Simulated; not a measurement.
**Energy of Al along a strain of the cell**

System: Al (Fmmm, 1 atom in the cell).
Method: DFT PBE, scalar-relativistic, plane waves, PAW, no spin polarisation.

The 8 runs differ only in the geometry, by a strain of the cell at fixed fractional positions. Against run 5, the strain is εxx = −0.03 η, εxy = η and εyy = −0.03 η. The structure derives from a Materials Project entry.

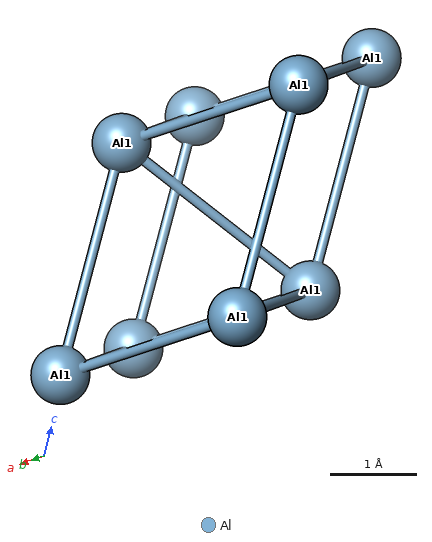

Figure 1. The structure of run 5 (ball-and-stick view of the cell of the calculation, seen at an oblique angle; atoms are numbered from 1 in the order of the input).

## Input of run 5
```yaml
crystal:
  lattice:
    - [-1.5720581845, 1.5720581845, 1.6175102217]
    - [1.5720581845, -1.5720581845, 1.6175102217]
    - [1.6629622589, 1.6629622589, -1.6175102217]
  atoms:
    - { symbol: Al, position: [0.0, 0.0, 0.0] }
basis:
  ecutwfc: 420
kpoints:
  mp_grid: { grid: [26, 26, 26] }
hamiltonian:
  xc: pbe
scf:
  occupations: { method: gaussian, width: 0.15 }
output:
  forces: true
  stress: true
  eigenvalues: true
```

Command:
```bash
dft run input.yaml --threads 1 --pin off --max-ram 2560MiB --backend cpu --events-out ev --progress --plain --runs-dir out
```

Lattice vectors (Å) and fractional positions of run 5:
```
  -1.572058    1.572058    1.617510
   1.572058   -1.572058    1.617510
   1.662962    1.662962   -1.617510
Al  0.000000  0.000000  0.000000
```

Run 2 differs from it as follows:
```diff
-    - [-1.5720581845, 1.5720581845, 1.6175102217]
-    - [1.5720581845, -1.5720581845, 1.6175102217]
-    - [1.6629622589, 1.6629622589, -1.6175102217]
+    - [-1.678166855, 1.678166855, 1.6175102217]
+    - [1.678166855, -1.678166855, 1.6175102217]
+    - [1.5568535884, 1.5568535884, -1.6175102217]
```

## Results, with one run withheld

```csv
run,strain parameter η (%),"free energy per atom, from the lowest run given (meV)",pressure (GPa)
1,−10.3181,49.42,2.20
2,−6.5652,?,?
3,−1.8765,0.00,−0.01
4,−0.9357,2.15,0.10
5,0.0000,5.84,0.28
6,1.8765,18.03,0.83
7,2.8172,26.55,1.21
8,3.7530,36.99,1.66
```

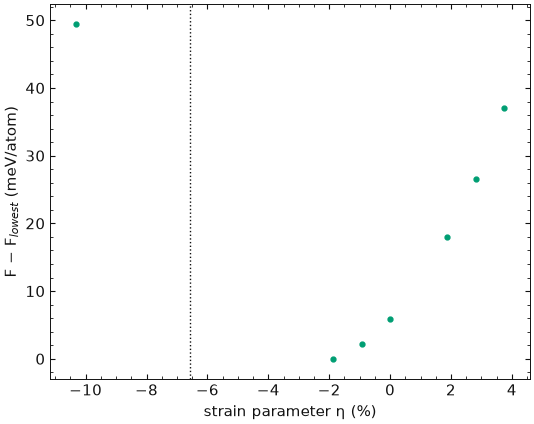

Figure 2. Free energy per atom of the runs given; the dotted line marks run 2.

Fit the runs given and predict run 2.

A cubic polynomial in the coordinate, fitted to the 7 runs given, misses them by at most 0.10 meV per atom. With x = η + 0.6691, it reads F = 3.0048 + 3.5448 x + 0.91218 x² + 0.0047966 x³ (meV per atom). At run 2 it gives 12.83 meV per atom, and the run itself gives 11.19. The fit has its minimum at η = −2.6429 %.

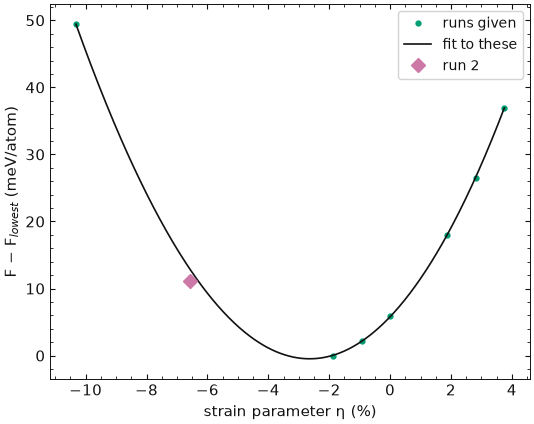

Figure 3. The fit and the withheld run.

## Output, shortened to warnings, some set-up lines, iterations and results (run 2)
```
Basis set: ecut = 420 eV, 329 PW (Γ), exchange–correlation on 40×40×40 points (8 copies of the dense FFT grid, shifted against one another)
Symmetry: 8 space group operations
k-points: 2471 of 17576
Initial density: superposition of atomic densities (neutral atoms: chi_scale 0, normalization atom), corrected by the library's trained network
[...]
SCF iter   1: F=—  HF=-537.397620 eV  |F-HF|=—  |Δ(HF+E_count)|=         —  Δρ=6.90e-4  dr2=6.72e-5  ethr=1.77e-3  ⟨swp⟩=4.6  Hψ=126588  notcnv=0
SCF iter   2: F=—  HF=-537.397628 eV  |F-HF|=—  |Δ(HF+E_count)|=   7.76e-6  Δρ=3.30e-4  dr2=1.48e-5  ethr=2.24e-6  ⟨swp⟩=1.8  Hψ=36637  notcnv=0
SCF iter   3: F=-537.397630 eV  HF=-537.397630 eV  |F-HF|=1.40e-9  |Δ(HF+E_count)|=   1.61e-6  Δρ=1.30e-5  dr2=2.10e-8  ethr=4.93e-7  ⟨swp⟩=1.9  Hψ=16976  notcnv=0
SCF iter   4: F=-537.397630 eV  HF=-537.397630 eV  |F-HF|=8.85e-10  |Δ(HF+E_count)|=   1.82e-9  Δρ=2.61e-6  dr2=3.62e-10  ethr=7.01e-10  ⟨swp⟩=1.9  Hψ=16617  notcnv=0
SCF iter   5: F=-537.397630 eV  HF=-537.397630 eV  |F-HF|=6.93e-12  |Δ(HF+E_count)|=  8.97e-10  Δρ=2.54e-7  dr2=4.06e-12  ethr=1.21e-11  ⟨swp⟩=2.0  Hψ=17603  notcnv=0
SCF iter   6: F=-537.397630 eV  HF=-537.397630 eV  |F-HF|=0.00e0  |Δ(HF+E_count)|=  7.28e-12  Δρ=1.20e-8  dr2=1.52e-14  ethr=1.00e-12  ⟨swp⟩=2.0  Hψ=47651  notcnv=0
SCF 1 converged in 6 iterations: F = -537.397630 eV  dr2 = 1.52e-14
SCF converged after 6 iterations
Free energy (F): -537.397630 eV
Harris-Foulkes:  -537.397630 eV  (|F-HF|=0.00e0)
Internal energy: -537.392773 eV  (E = F + TS)
E sigma→0 (E₀):  -537.395201 eV
Entropy (-TS):   -0.004857 eV (-4.857 meV/atom)
Fermi energy:    7.680857 eV
--- Per-component energies (eV) ---
  E_band       = 10.072841
  E_kinetic    = 22.370884
  E_local      = 9.453687  (includes V_loc(G=0)·N_el)
  E_nonlocal   = 10.496413
  E_hartree    = 0.074051
  E_xc         = -39.582424
  E_vxc        = -28.745309  (∫ρ·V_xc dr)
  E_paw        = -467.318185  (= ΣΔE_a)
  E_vpaw       = -3.650936  (= ΣTr[D̂ρ^β])
  E_aug_tail   = -0.000002  (compensation charges beyond the density's cutoff)
  E_ewald      = -72.887197
  E_smearing   = -0.004857  (= −TS)
  E_closure    = 0.000000  (closes the sum)
  Σ components = -537.397630   (vs F -537.397630, Δ=0.00e0)
--- Forces (eV/Å), atoms counted from 1 ---
  atom   1  Al    -0.00000000     0.00000000    -0.00000000
  max |Σ_I F_I| component: 1.93e-33 eV/Å
--- Stress (GPa, compression-positive) ---
        0.540203       3.054228      -0.000000
        3.054228       0.540203       0.000000
       -0.000000      -0.000000       0.495483
  P = ⅓ Tr σ = 0.5253 GPa (5.253 kbar)
```

Time and hardware: 8 timed runs behind this (PBE single point) took 16 to 21 s of wall time each (median 17 s), on one thread of Intel Xeon Platinum 8259CL (Skylake/Cascade Lake). The hosts were shared with other jobs. The program was a development build.
